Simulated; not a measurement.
Consider LuHO$_{2}$.

Space group Pmn2_1; the calculation finds a residual pressure of about 4 GPa at this fixed cell. The cell comes from a database of computed structures, not from a measurement.

```xyz
8
Lattice="3.3585 0.0000 0.0000 0.0000 4.7291 0.0000 0.0000 0.0000 5.3065" Properties=species:S:1:pos:R:3 pbc="T T T"
Lu    0.0000    3.4118    5.2223
Lu    1.6793    1.3173    2.5690
H     1.6793    0.8876    5.1033
H     0.0000    3.8415    2.4501
O     1.6793    0.0717    4.5149
O     0.0000    2.4379    3.3225
O     0.0000    4.6573    1.8616
O     1.6793    2.2912    0.6693
```

All numbers below come from DFT r2SCAN, scalar-relativistic, plane waves, PAW.

Which states lie at the band edges, or at the Fermi level if it is a metal?

It is gapped, with a Kohn–Sham gap of 5.1 eV on the k-point mesh. The top of the valence band: O 2p (60 %) and Lu 4f (35 %) (semilocal functionals place f levels too near the Fermi level) by Löwdin projection on a minimal orbital set; in space O about 60 %, Lu about 40 % and H little. The bottom of the conduction band: Lu 6s (45 %), Lu 5d (25 %) and O 2s (20 %) by Löwdin projection on a minimal orbital set; in space O about 75 %, Lu about 25 % and H little. The two measures disagree here: the projection uses a minimal set of atomic orbitals, while the spatial cells share out diffuse density by volume.

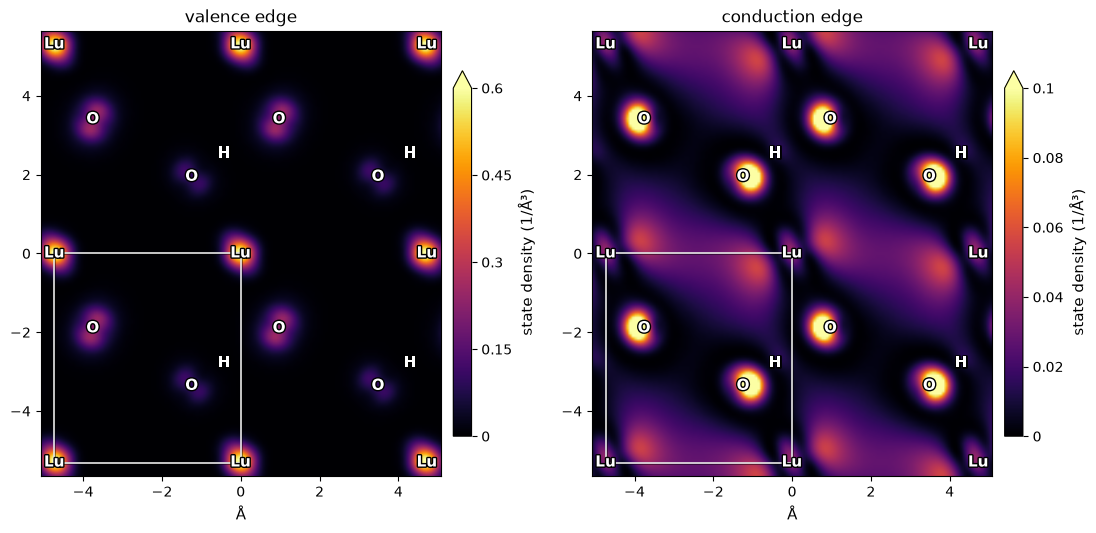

Computed densities of these states (windows −0.6 to 0.0 eV and +5.0 to +5.7 eV about the valence-band maximum) on the (100) plane of the conventional cell.

Core electrons are frozen (PAW), so the fields are smoothed inside the atomic spheres.

Time and hardware: of two timed runs behind this (inputs of 8 atoms), the shorter took 12 s of wall time and the longer 47 s, on 2 threads of Intel Xeon 6975P-C (Granite Rapids). Launch command: `dft run input.yaml --threads 2 --pin off --max-ram 4096MiB --backend cpu --events-out ev --progress --plain --runs-dir out`. The hosts were shared with other jobs. The program was a development build.
